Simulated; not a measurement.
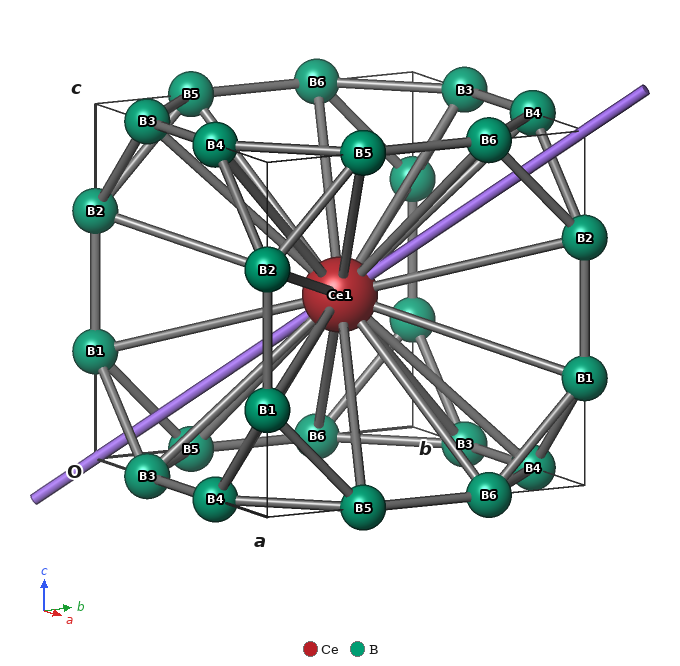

Crystal: CeB₆, the input geometry of an electronic-structure calculation (not necessarily at equilibrium). The coloured rod is the axis of a symmetry operation of the crystal. Geometry calculated from the standardised cell; symmetry tolerance 0.002 Å.

a = 4.149 Å, b = 4.149 Å, c = 4.149 Å, α = 90.00°, β = 90.00°, γ = 90.00°.

```tsv
atom	x	y	z
Ce1	0.5000	0.5000	0.5000
B1	0.0000	0.0000	0.3019
B2	0.0000	0.0000	0.6981
B3	0.3019	0.0000	0.0000
B4	0.6981	0.0000	0.0000
B5	0.0000	0.3019	0.0000
B6	0.0000	0.6981	0.0000
```

Take the operation x, y, z → y, z, x.

What kind of operation is it, and where does it lie?

It is a 3-fold rotation, about the line along [1 1 1] through (1/2, 1/2, 1/2).

Onto which atom does it carry each atom (up to whole multiples of a, b and c)?

Ce1 → Ce1, B1 → B5, B2 → B6, B3 → B1, B4 → B2, B5 → B3, B6 → B4.

Run time: the run behind this (7 atoms in its input) took 8.5 s (wall time) on 2 threads (processor not recorded). The program was a development build.
